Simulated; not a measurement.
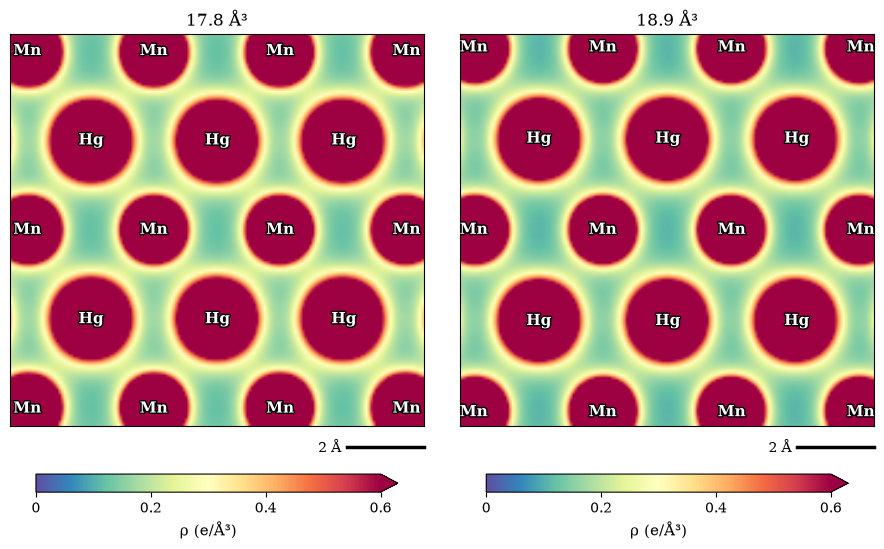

MnHg. The valence pseudo-density of cells scaled evenly to different volumes (given per atom above each panel), on the (011̄) plane of each (indices in the axes of the cell below), at one length scale and on one colour scale.

Spin-polarised.

These are results of an electronic-structure code, DFT PBE, scalar-relativistic, plane waves, PAW, not measurements.

In a PAW calculation such maps are meaningful between the atoms, not at the nuclei.

The largest cell:

```cif
data_structure
_symmetry_space_group_name_H-M 'P 1'
_symmetry_Int_Tables_number 1
_cell_length_a 3.3572
_cell_length_b 3.3572
_cell_length_c 3.3572
_cell_angle_alpha 90.000
_cell_angle_beta 90.000
_cell_angle_gamma 90.000
_cell_volume 37.84
loop_
_atom_site_label
_atom_site_type_symbol
_atom_site_fract_x
_atom_site_fract_y
_atom_site_fract_z
_atom_site_occupancy
Mn1 Mn 0.50000 0.50000 0.50000 1
Hg1 Hg 0.00000 0.00000 0.00000 1
```

| volume (Å³/atom) | Mn–Hg contact in the plane (Å) | ρ at its midpoint (e/Å³) | pressure (GPa) | largest moment (μB) | 
| --- | --- | --- | --- | --- |
| 17.82 | 2.850 | 0.249 | 2.4 | 3.84 | 
| 18.37 | 2.879 | ? | ? | ? | 
| 18.92 | 2.907 | 0.226 | −2.1 | 3.96 | 

> Estimate the missing row, and compare with the calculation.

Over the known rows ln ρ falls by 1.70 per Å of Mn–Hg distance (the line through the two), which gives 0.237 e/Å³ at 2.879 Å; the calculation gives 0.237 e/Å³. For the pressure, a straight line in volume between the neighbouring rows gives 0.1 GPa; the calculation gives 0.0. For the largest moment, a straight line in volume between the neighbouring rows gives 3.90 μB; the calculation gives 3.91.

Run times: 3 timed runs behind this (inputs of 2 atoms) took 9.3 to 64 s of wall time each, on one thread of Arm Neoverse V2 or Intel Xeon at 2.5 GHz (Skylake/Cascade Lake). Launch command: `dft run input.yaml --threads 1 --pin off --max-ram 2560MiB --backend cpu --events-out ev --progress --plain --runs-dir out`. The hosts were shared, so the times are rough. The program was a development build.
